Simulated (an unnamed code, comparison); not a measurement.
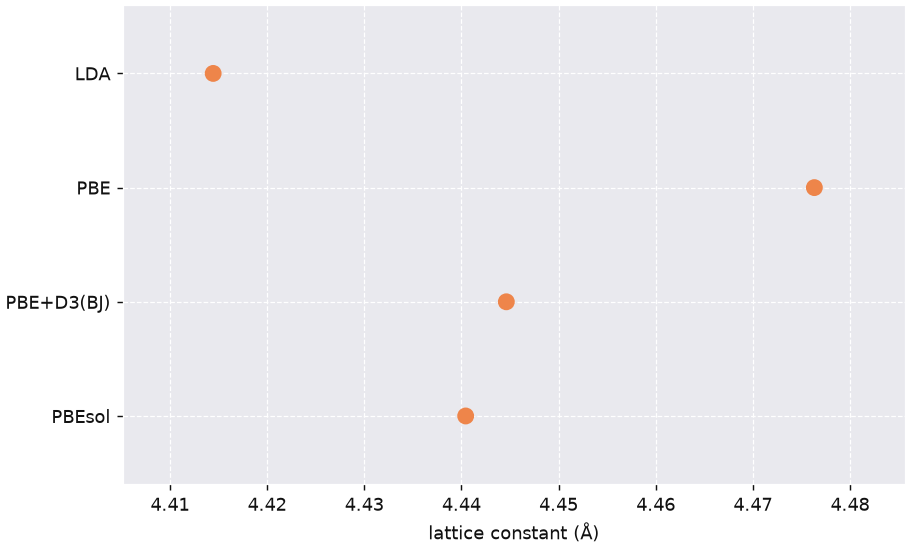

The plot gives the lattice constant a (Fm-3m, standard setting) of TaC (rock salt), space group Fm-3m (No. 225) by several levels of theory; the measured value is left out.

Computed with the unnamed code: density functional and related methods for the ideal system with static nuclei, beside a published experiment.

The measurement: powder XRD, Rietveld refinement; commercial high-purity powder.

Settings: LDA: 420 eV, k mesh 16×16×16, own relaxed cell; PBE: 420 eV, k mesh 16×16×16, own relaxed cell; PBE+D3(BJ): 420 eV, k mesh 16×16×16, own relaxed cell; PBEsol: 420 eV, k mesh 16×16×16, own relaxed cell.

What does the experiment give, and which level comes nearest?

Answer. The measured value is 4.4557 ± 0.0001 Å. Nearest: PBE+D3(BJ). From nearest to farthest: PBE+D3(BJ) 4.445 (−0.2 %); PBEsol 4.440 (−0.3 %); PBE 4.476 (+0.5 %); LDA 4.414 (−0.9 %) (values in Å). The measurement lies within the span of the levels: LDA falls short and PBE overshoots, the usual pattern of over- and underbinding.

Keep in mind: about the measurement: room-temperature value; commercial powder, carbon stoichiometry not stated; about the measurement and the calculation: same cubic cell parameter of the same rock-salt phase; measured at 300 K, computed for static nuclei; runs made as convergence tests (coarser mesh, lower cutoff, thinner slab) are left out here.

Notes kept with the whole set of runs made for this paper; some concern runs or levels that aren't shown here:
- Warning in the output of PBE, cutoff lowered to 240 eV probe on 8×8×8, PBE, cutoff lowered to 240 eV relax on 16×16×16, PBE, cutoff lowered to 240 eV tightm on 16×16×16, PBE, cutoff lowered to 240 eV elastic on 16×16×16: Warning: basis.ecutwfc = 240 eV is below the records' recommended 420 eV, and the density's cutoff is lower with it unless basis.ecutrho_ratio is high enough to keep the records' density cutoff: compare with a run at a higher cutoff
- Cells, moduli and phonons were computed without spin-orbit coupling.
- The levels marked 'coarse k mesh' or 'cutoff lowered' are unconverged on purpose, to show what the saving costs.
- The runs used are flagged as follows: the cutoff lies below the one recommended for the datasets (PBE, cutoff lowered to 240 eV probe on 8×8×8, PBE, cutoff lowered to 240 eV relax on 16×16×16, PBE, cutoff lowered to 240 eV tightm on 16×16×16, PBE, cutoff lowered to 240 eV elastic on 16×16×16).
- The levels differ in their occupations: smearing of 0.15 eV for PBE, coarse k mesh, PBE, cutoff lowered to 240 eV, LDA, PBE, PBEsol; smearing of 0.1 eV for PBE+D3(BJ).
- A check of the database entry that serves as start cell says: 0.1 to 0.3 % short, probably kX units; entry of 1933. It is no reference to that extent; relaxed levels don't depend on it.

Cost: 19 of the runs behind this (unnamed code; inputs of 2 atoms) took 0.44 to 62 s of wall time each (median 9.5 s), on one thread of various AMD EPYC, Arm Neoverse and Intel Xeon processors. For example: LDA single point, 0.52 s; PBEsol single point, 1.4 s; LDA cell relaxation (2 runs), 6.7 to 10 s each; PBE+D3(BJ) cell relaxation, 12 s; PBE elastic-constant run (3 runs), 5.3 to 30 s each; PBEsol elastic-constant run, 62 s. Launch command: `dft run input.yaml --threads 1 --pin off --max-ram 2560MiB --backend cpu --events-out ev --progress --plain --runs-dir out`. This isn't a like-for-like benchmark. The hosts were shared with other jobs. The unnamed code was a development build.
